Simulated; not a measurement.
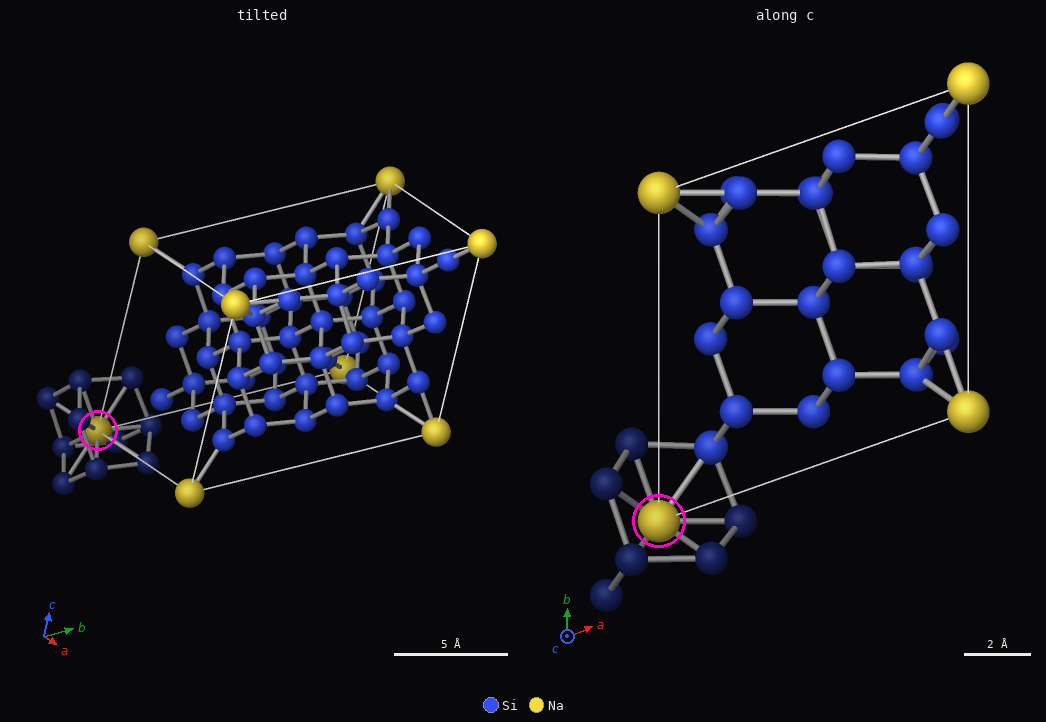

The figure gives a ball-and-stick picture of the atoms, viewed slightly off an axis and along the c axis. The parallelepiped is the simulation cell. The neighbours of the ringed atom that lie outside the box are added in fainter colours.

Size of the cell: a = 11.604 Å, b = 11.604 Å, c = 11.604 Å, α = 60.00°, β = 60.00°, γ = 60.00°.

The composition is NaSi54.

Give the crystal system and centring.

Face-centred cubic.

Describe the circled atom and its bonds.

It is the only sodium atom in the cell, bonded to ten Si at about 2.5 to 2.8 Å.

Is the bonded network molecular, chain-like, layered or three-dimensional?

The bonds build a three-dimensional framework.

The cell started as a structure listed in the Materials Project, repeated into a supercell with a point defect put in. Later steps of the study changed the cell or its atoms. The program was used for an electronic-structure calculation on it.

Cost: the PBE path search behind this (55 atoms in its input) took 2.9 min on 8 threads of AMD EPYC 9R45 (Zen 5), with a peak memory of 13 GiB. The host was shared, and the program was a development build.
